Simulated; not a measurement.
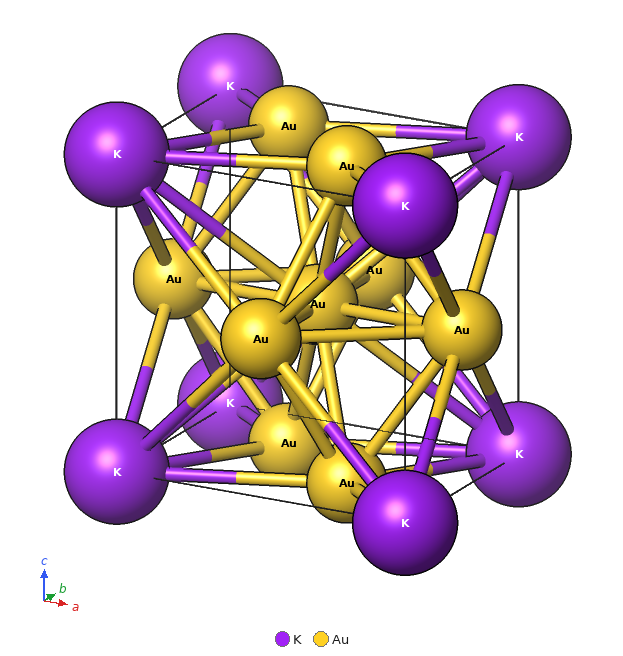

Ball-and-stick model, viewed slightly off an axis. Thin lines show the conventional unit cell, with boundary atoms drawn in all their periodic places. Cell: a = 5.82 Å, b = 5.82 Å, c = 4.52 Å, α = 90.00°, β = 90.00°, γ = 120.00°.

The structure comes from a structure as deposited in the Crystallography Open Database. Earlier steps of the study may have refined or changed the cell and positions. The program was used for an electronic-structure calculation on it.

Explain the picture.

Answer. The solid is KAu5. The atoms follow space group P6/mmm (No. 191); the Bravais lattice is primitive hexagonal. Prototype: CaCu₅ type. In the cell are 1 K, 5 Au, which makes 1 formula unit. K is coordinated by 18 Au at about 3.4 to 3.7 Å. Au takes two kinds of site: 3g with eight Au and four K (about 2.8 to 2.9 Å to Au, 3.7 Å to K); 2c with six Au and three K (about 2.8 Å to Au, 3.4 Å to K). The bonds build a three-dimensional framework.

Method used: DFT PBEsol, scalar-relativistic, plane waves, PAW. It ran with wavefunction cutoff 420 eV, k-mesh 9×9×8, Gaussian smearing of 0.1 eV, no spin polarisation.

How large a gap does the method give, if there is one?

Answer. A metal: bands cross the Fermi level.

How are the electrons shared out in a Bader analysis?

Answer. K +0.78 e; Au -0.16 e.

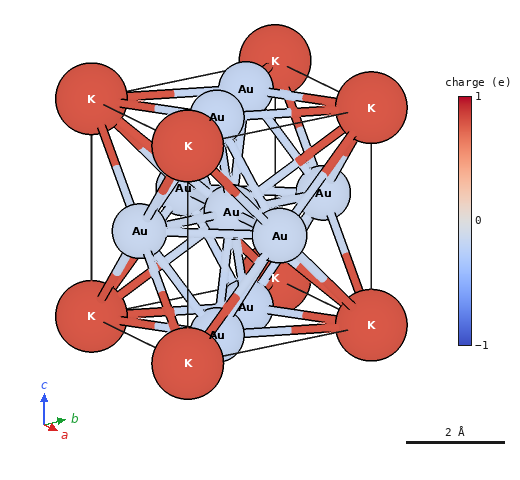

The atoms coloured by those charges. The run's cell of 6 atoms is drawn.

Has the structure come to rest?

Answer. No. All forces vanish to within 0.01 eV/Å. The pressure is -5.2 GPa, so the cell would contract.

Timing: the PBEsol single point behind this (6 atoms in its input) took 2.4 min (wall time) on one thread of Arm Neoverse V2. The command was `dft run input.yaml --threads 1 --pin off --max-ram 2560MiB --backend cpu --events-out ev --progress --plain --runs-dir out`. The host was shared, so the time is rough. The program was a development build.
